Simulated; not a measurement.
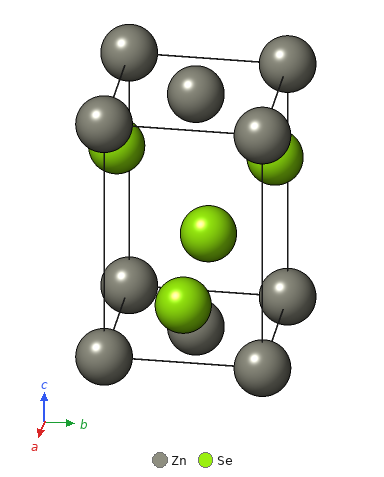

An orthographic spheres-only view of the structure, from a general direction. The frame is the conventional unit cell; atoms at its boundary are shown with their periodic copies.

ZnSe, space group P4/nmm (No. 129), a = 3.98 Å, b = 3.98 Å, c = 6.47 Å, α = 90.00°, β = 90.00°, γ = 90.00°.

The calculation used an electronic-structure code, DFT PBE+D3(BJ), scalar-relativistic, plane waves, PAW, with an energy cutoff of 420 eV, 8×8×6 k-points, Gaussian smearing of 0.05 eV, no spin polarisation.

**Is it conducting or gapped at this level?**

A semiconductor at this level, with a gap of 1.84 eV on the k-mesh (the true edges may lie between mesh points, so the gap can be somewhat smaller).

**Would the cell expand or shrink if it could?**

The computed pressure is -1.8 GPa (stretched: it would shrink). The stress isn't hydrostatic: its largest component is 4.0 GPa in size.

Origin of the cell: a structure listed in the Materials Project. The cell was then strained or its atoms displaced on purpose. It was the input of a calculation with the program.

Run time: the PBE+D3(BJ) single point behind this (4 atoms in its input) took 3.7 s (wall time) on one thread (processor not recorded). The program was a development build.
